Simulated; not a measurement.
GaIr: several calculations on one system

**1. Relaxation**

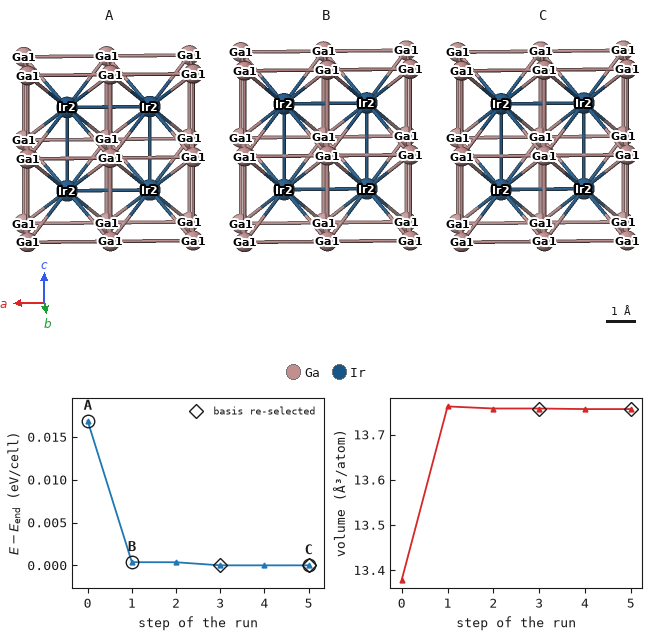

Frames of a relaxation of solid GaIr (set up in P4/mmm), marked on the history of the run. The picture is a ball-and-stick view of the cell of the calculation, repeated 2 × 1 × 2 with one cell outlined, seen from a free direction.

Case: biaxial strain in the a-b plane of -2.0 %; c and atoms relaxed.

The calculation used an electronic-structure code, DFT PBEsol, scalar-relativistic, plane waves, PAW. Set-up: plane-wave cutoff 420 eV; k-point mesh 18 × 18 × 18; occupations gaussian; smearing width 0.1 eV; no spin polarisation; cell relaxed at fixed a, b, gamma; force threshold 0.008 eV/Å; at most 40 steps.

### What happens along the run?

After 3 accepted moves (5 points after the start) the energy has fallen by 16.9 meV per cell of the calculation. All forces vanish by symmetry, so only the cell relaxes. The pressure goes from 7.61 to 0.38 GPa. The SCF was repeated twice at an unchanged geometry on a basis and grid sized afresh for the cell, which shifted the energy by 0.4 meV per cell of the calculation at most. No atom moves by more than 0.005 Å relative to the cell. Cell: a = b unchanged at 2.959 Å, c 3.056 → 3.142 Å (+2.8 %). Volume +2.8 %. Among the contacts that change: Ga1–Ga1 3.056 → 3.142 Å, Ir2–Ir2 3.056 → 3.142 Å, Ga1–Ir2 2.591 → 2.617 Å. The space group stays P4/mmm (No. 123). Cost: 44 s on 1 thread of Intel(R) Xeon(R) 6975P-C (Granite Rapids), with other jobs on the host, peak memory 0.62 GiB. Energy changes below include the shifts from bases selected anew. From step 0 to 1: volume +2.9 %, energy −16.5 meV per cell of the calculation. From step 1 to 5: energy −0.4 meV per cell of the calculation.

| step | E − E(0), meV/atom | pressure, GPa | volume, Å³/atom | note |
| --- | --- | --- | --- | --- |
| 0 | 0.00 | 7.61 | 13.379 |  |
| 1 | -8.26 | 0.29 | 13.762 |  |
| 2 | -8.26 | 0.37 | 13.758 |  |
| 3 | -8.44 | 0.36 | 13.758 | same geometry, new basis |
| 4 | -8.44 | 0.38 | 13.756 |  |
| 5 | -8.44 | 0.38 | 13.756 | same geometry, new basis |

**2. Relaxation**

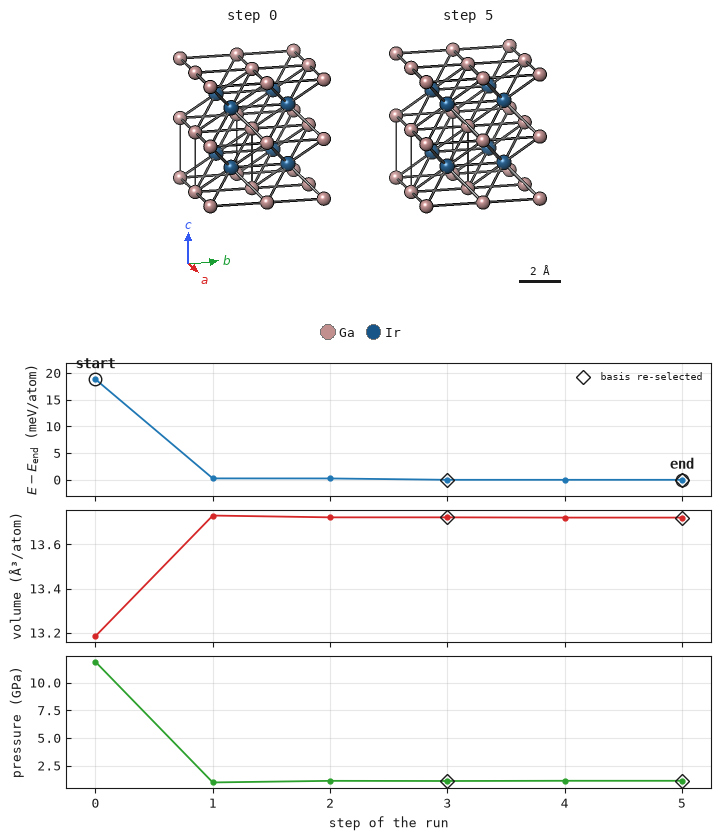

First and last geometry of a relaxation of solid GaIr (set up in P4/mmm), with the history of the run. The picture is a ball-and-stick view of the cell of the calculation, repeated 2 × 2 × 2 with one cell outlined, seen slightly off an axis.

Case: biaxial strain in the a-b plane of -3.0 %; c and atoms relaxed.

Computed with DFT PBEsol, scalar-relativistic, plane waves, PAW.

Input file:
```yaml
crystal:
  lattice:
    - [2.9289229871, 0.0, 0.0]
    - [0.0, 2.9289229871, 0.0]
    - [0.0, 0.0, 3.0738593823]
  atoms:
    - { symbol: Ga, position: [0.0, 0.0, 0.0] }
    - { symbol: Ir, position: [0.5, 0.5, 0.5] }
basis:
  ecutwfc: 420
kpoints:
  mp_grid: { grid: [18, 18, 18] }
hamiltonian:
  xc: pbesol
scf:
  occupations: { method: gaussian, width: 0.1 }
output:
  forces: true
  stress: true
  eigenvalues: true
relax:
  adjacent_minimum: "off"
  f_tol: 0.008
  max_steps: 40
  cell: { stress_tol: 0.015, fix: [a, b, gamma] }
```

Run as
```bash
dft run input.yaml --threads 1 --pin off --max-ram 2560MiB --backend cpu --events-out ev --progress --plain --runs-dir out
```

What do the curves and the structures tell?

It converged. No atom moves by more than 0.005 Å relative to the cell. The drawn cell changes as follows: a = b unchanged at 2.929 Å, c 3.074 → 3.199 Å (+4.1 %); the volume changes by +4.1 %. Near-neighbour distances that change, for instance: Ga1–Ir2 2.579 → 2.617 Å. The space group stays P4/mmm (No. 123). The energy falls by 18.8 meV per atom in 3 accepted moves (5 points after the start). All forces vanish by symmetry, so only the cell relaxes. Pressure: 11.89 GPa at the start and 1.14 GPa at the end. The SCF was repeated twice at an unchanged geometry on a basis and grid sized afresh for the cell, which shifted the energy by 0.3 meV per atom at most. Cost: 44 s on 1 thread of Intel(R) Xeon(R) 6975P-C (Granite Rapids), on a shared host, peak memory 0.61 GiB.

**3. A change**

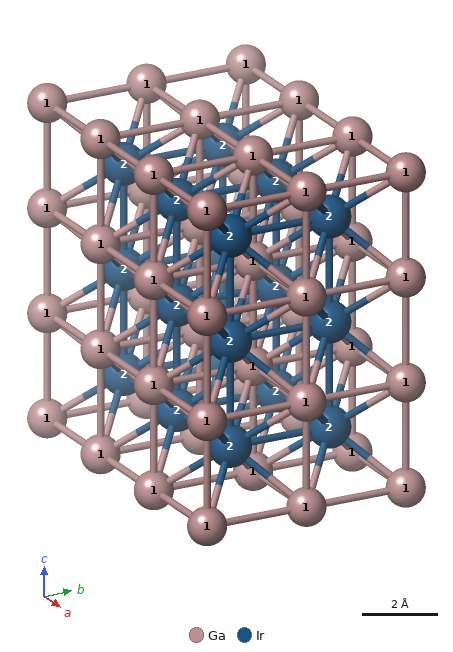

The starting point is crystalline GaIr (set up in Pm-3m). A ball-and-stick model of the cell of the calculation, repeated 3 × 2 × 3 with one cell outlined, seen from a free direction.

All numbers below come from an electronic-structure code, DFT PBEsol, scalar-relativistic, plane waves, PAW. Set-up: plane-wave cutoff 420 eV; k-point mesh 18 × 18 × 18; occupations gaussian; smearing width 0.1 eV; no spin polarisation.

Change: Biaxial strain in the a–b plane, −2.0 %, is applied. The c axis and the atoms are relaxed.

What is the effect?

Answer. Energy change: +1.5 meV per atom. The pressure goes from 0.1 to 0.4 GPa. The principal stresses (compression positive) are 0.0 GPa along c and 0.6 GPa across it. Cell: a = b 3.020 → 2.959 Å (−2.0 %), c 3.020 → 3.142 Å (+4.1 %). Volume −0.1 %. The atoms keep their places relative to the cell (all moves are under 0.005 Å). Among the bonded contacts that change: Ga–Ga 3.020 → 2.959 to 3.142 Å, Ir–Ir 3.020 → 2.959 to 3.142 Å. The space group (tolerance 0.01 Å) goes from Pm-3m (No. 221) to P4/mmm (No. 123).

Drawn alike, the variant:

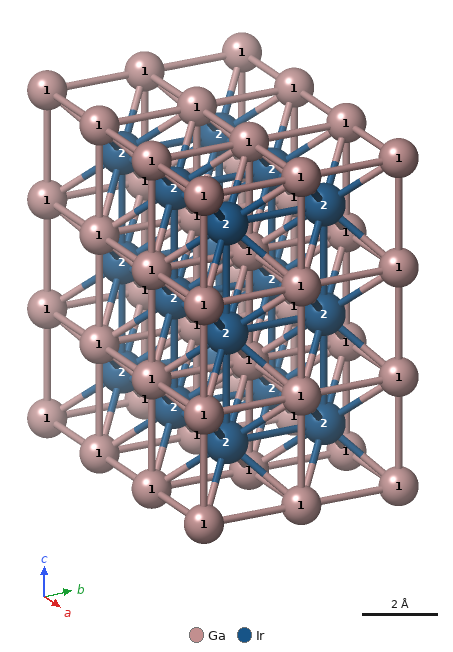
